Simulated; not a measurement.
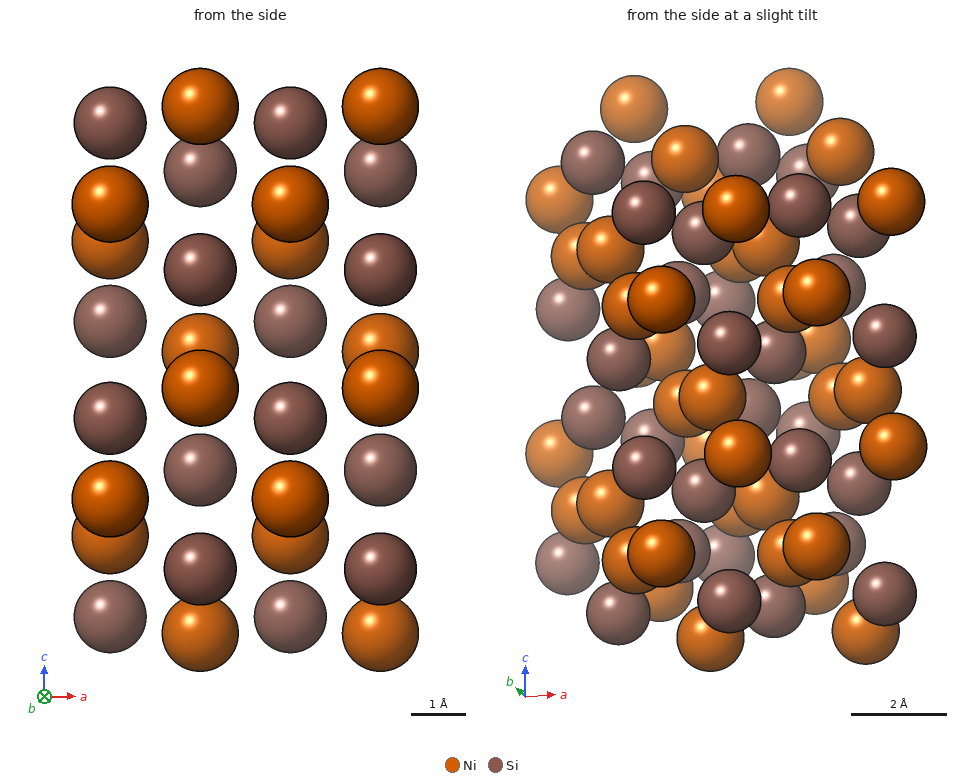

A spheres-only picture of a periodic slab, seen from the side and from the side at a slight tilt. The surface normal points up in side views; the vacuum is left out. 2×2 cells are drawn in the plane, with atoms at the edges repeated.

The cell holds 8 Si, 8 Ni. The slab was cut from bulk SiNi (Pnma).

Question: How far does the slab extend along the normal?

Answer: About 10 Å from the lowest to the highest atom.

Question: Along which plane was the crystal cut?

Answer: (0 0 1).

Electronic-structure method: DFT PBEsol, scalar-relativistic, plane waves, PAW. Parameters: a basis cut at 420 eV, a 10×7×1 sampling of the Brillouin zone, Gaussian smearing of 0.1 eV, no spin polarisation (a spin-restricted run, not always the ground state).

Question: Work functions?

Answer: 4.44 eV on both faces.

Origin of the cell: a structure based on an entry of the Crystallography Open Database, from which, or from its relaxed cell, a slab was cut. The atoms were relaxed in a fixed cell with DFT PBEsol, scalar-relativistic, plane waves, PAW.

The PBEsol relaxation behind this (16 atoms in its input) took 3.4 min of wall time on 2 threads of Intel Xeon 6975P-C (Granite Rapids), with a peak memory of 1.3 GiB. The command was `dft run input.yaml --threads 2 --pin off --max-ram 5120MiB --backend cpu --events-out ev --progress --plain --runs-dir out`. The host was shared with other jobs. The program was a development build.
